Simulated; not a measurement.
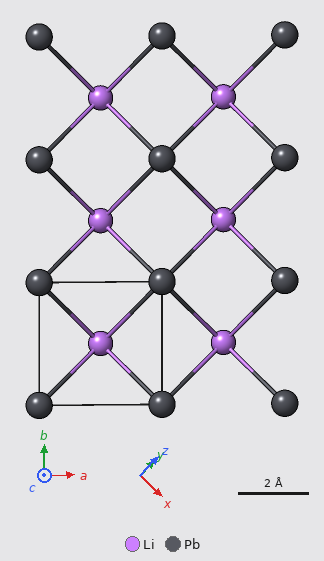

A crystal of LiPb (R-3m): the cell is strained along x alone, with the atoms kept at their fractional coordinates. x, y and z are the Cartesian axes of the input. The picture shows the reference cell. Style: ball-and-stick. Shown: the cell of the calculation, repeated 2 × 3 × 3 with one cell outlined, along the c axis.

These are results of DFT PBEsol, scalar-relativistic, plane waves, PAW, not measurements. Set-up: plane-wave cutoff 420 eV; k-point mesh 15 × 15 × 15; occupations gaussian; smearing width 0.15 eV; no spin polarisation. Energies (free energies at the smearing named) are counted from the cell as listed in its source, which wasn't relaxed.

```
CELL_PARAMETERS angstrom
2.49350 1.43962 2.06267
-2.49350 1.43962 2.06267
0.00000 -2.87925 2.06267
ATOMIC_POSITIONS crystal
Li 0.50000 0.50000 0.50000
Pb 0.00000 0.00000 0.00000
```

What energies does the calculation give (the strain: −0.100, −0.050, 0.000, 0.025, 0.075)?

```
strain  energy change (meV/atom)
−0.100                      36.3
−0.050                       5.5
 0.000                       0.0
 0.025                       4.8
 0.075                      24.9
```

The lowest computed point lies at the strain 0.00 (0.0 meV/atom). The end points stand at 36.3 meV/atom (−0.10) and 24.9 meV/atom (0.075). The unrelaxed reference is under a pressure of −0.9 GPa, which tilts the curve. The distortion takes the space group from R-3m to C2/m. At the strain −0.10 the cell of the drawing goes a 3.542 → 3.371 Å, b 3.542 → 3.371 Å, γ 89.5° → 83.5°.

Run times: 5 of the runs behind this (PBEsol single point; inputs of 2 atoms) needed 6.1 to 11 s of wall time each (median 10 s), on one thread of Arm Neoverse V1 (where recorded). Some hosts were shared, and the program was a development build.
